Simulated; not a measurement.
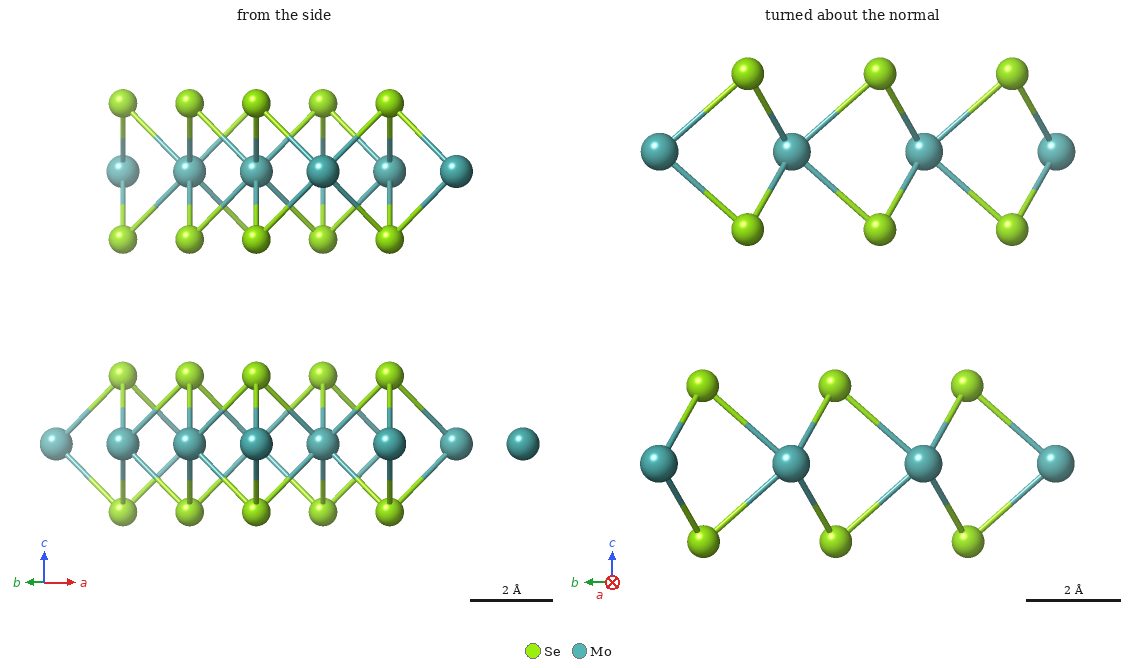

A ball-and-stick picture of a periodic slab, seen from the side and turned about the normal. The surface normal points up in side views; the vacuum is left out. 2×3 cells are drawn in the plane, with atoms at the edges repeated.

The cell holds 2 Mo, 4 Se.

What is exposed at the top and at the bottom?

Answer. The top face ends in Se, the bottom face in Se. The two faces are alike.

What is its extent along the surface normal?

Answer. About 10 Å from the lowest to the highest atom.

Name the atomic layers in order from the top face down.

Answer. Six planes: Se / Mo / Se / Se / Mo / Se.

The cell started as a structure based on an entry of the Crystallography Open Database, from which a slab or single sheet was cut. The atomic positions were relaxed with the program, DFT PBE+D3(BJ), scalar-relativistic, plane waves, PAW, with some atoms or coordinates held.

The PBE+D3(BJ) relaxation behind this (6 atoms in its input) took 89 s of wall time on 4 threads of Intel Xeon Platinum 8488C (Sapphire Rapids), with a peak memory of 1.3 GiB. The host was shared, so the time is rough. The program was a development build.
